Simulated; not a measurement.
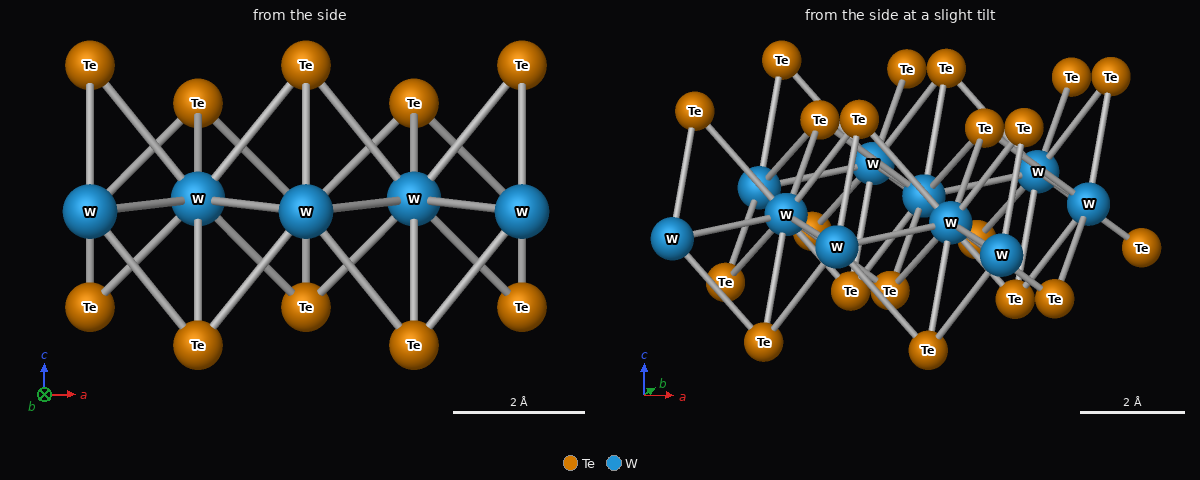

A ball-and-stick picture of a periodic slab, seen from the side and from the side at a slight tilt. The surface normal points up in side views; the vacuum is left out. 2×2 cells are drawn in the plane, with atoms at the edges repeated.

The cell holds 4 Te, 2 W.

**How is each face terminated?**

The top face ends in Te, the bottom face in Te. The two faces are alike.

**How far apart are the outermost atoms along the normal?**

About 4.3 Å from the lowest to the highest atom.

**What does the bonding look like?**

Te is coordinated by three W in a trigonal pyramidal arrangement at about 2.7 to 2.8 Å. The W atoms are each bonded to six Te and two W (about 2.7 to 2.8 Å to Te, 2.7 Å to W). Some metal-metal contacts may not be counted. The contacts within bonding distance build Te2W layers parallel to the surface.

The structure comes from a structure based on an entry of the Crystallography Open Database, from which a slab or single sheet was cut. The cell was then strained or its atoms displaced on purpose. The atoms were relaxed in a fixed cell with the program, DFT PBE+D3(BJ), scalar-relativistic, plane waves, PAW.

The PBE+D3(BJ) relaxation behind this (6 atoms in its input) took 65 s (wall time) on 4 threads of Intel Xeon 6975P-C (Granite Rapids), with a peak memory of 1.9 GiB. Command: `dft run input.yaml --threads 4 --pin off --max-ram 10240MiB --backend cpu --events-out ev --progress --plain --runs-dir out`. The host was shared with other jobs. The program was a development build.
